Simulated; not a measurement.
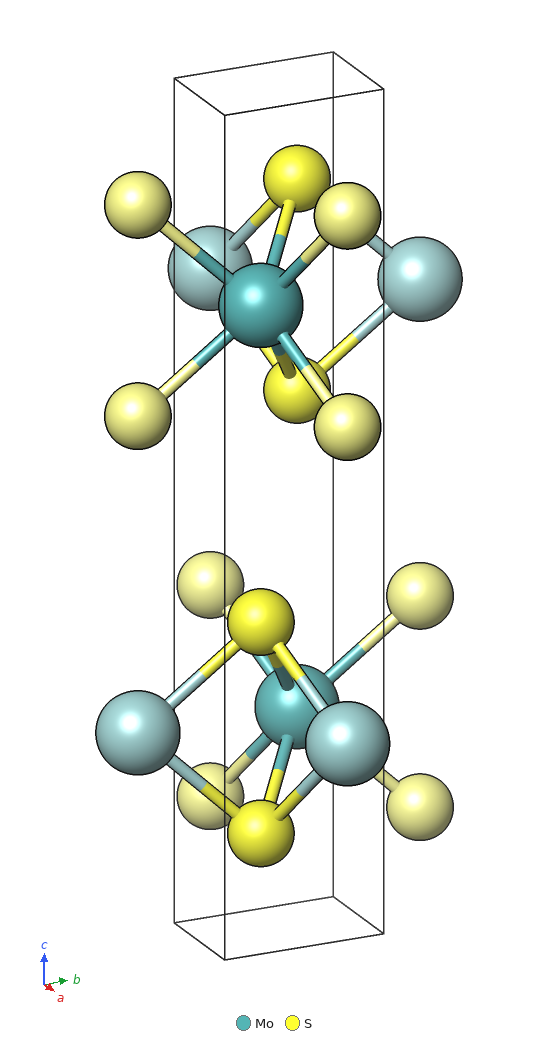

Structure drawing (ball-and-stick), viewed slightly off an axis. Lines trace the edges of the conventional unit cell. Periodic images bonded to atoms of the box are shown as well, in fainter colours.

MoS2, 2H molybdenite (MoS₂) type, space group P6_3/mmc (No. 194), a = 3.173 Å, b = 3.173 Å, c = 12.436 Å, α = 90.00°, β = 90.00°, γ = 120.00°. It goes back to a structure as deposited in the Crystallography Open Database. Earlier steps of the study may have refined or changed the cell and positions. It was run through an electronic-structure code as a DFT input.

This one geometry was computed with an electronic-structure code (DFT, plane waves, PAW) at six levels of theory: r2SCANh, HSE06, dielectric-dependent PBE0 (fraction 1/eps_inf of PBE), PBE, LDA and PBE with spin-orbit coupling.

**Which level gives the highest pressure at this volume, and what does that say about its equilibrium volume?**

Highest: PBE (2.4 GPa) and PBE with spin-orbit coupling (2.4 GPa), which points to the largest equilibrium volume. Lowest, with the smallest volume: LDA (-5.2 GPa). Levels within 0.5 GPa of each other can't be told apart.

**How does the band gap change with the level of theory?**

LDA: a gap of 0.85 eV, indirect; PBE with spin-orbit coupling: a gap of 0.92 eV, indirect; PBE: a gap of 0.94 eV, indirect; dielectric-dependent PBE0 (fraction 1/eps_inf of PBE): a gap of 1.32 eV, indirect; HSE06: a gap of 1.48 eV, indirect; r2SCANh: a gap of 1.50 eV, indirect.

**Collect the results in a table.**

| level | cutoff (eV) | k-mesh of the run's cell | gap (eV) | pressure (GPa) |
| --- | --- | --- | --- | --- |
| r2SCANh | 500 | 6×6×2 | 1.50 | -0.5 |
| HSE06 | 420 | 6×6×2 | 1.48 | -2.4 |
| dielectric-dependent PBE0 (fraction 1/eps_inf of PBE) | 420 | 6×6×2 | 1.32 | 0.8 |
| PBE | 420 | 12×12×2 | 0.94 | 2.4 |
| LDA | 420 | 12×12×2 | 0.85 | -5.2 |
| PBE with spin-orbit coupling | 420 | 12×12×2 | 0.92 | 2.4 |

Gaps are taken on the k-mesh, the band path or extra points of each run.

Time and hardware: 6 timed runs behind this (inputs of 6 atoms) took 3.3 s to 2.1 min of wall time each (median 34 s), on 2 threads of AMD EPYC 7R13 (Zen 3), plus one NVIDIA H100 GPU for 4 of the runs. For example: LDA single point, 3.3 s on 2 threads; PBE band structure, 5.8 s on 2 threads; HSE06 single point, 37 s on one NVIDIA H100 GPU, with 2 threads; r2SCANh single point, 69 s on one NVIDIA H100 GPU, with 2 threads. The times give a sense of scale, and aren't a controlled comparison. The hosts were shared, and the program was a development build.
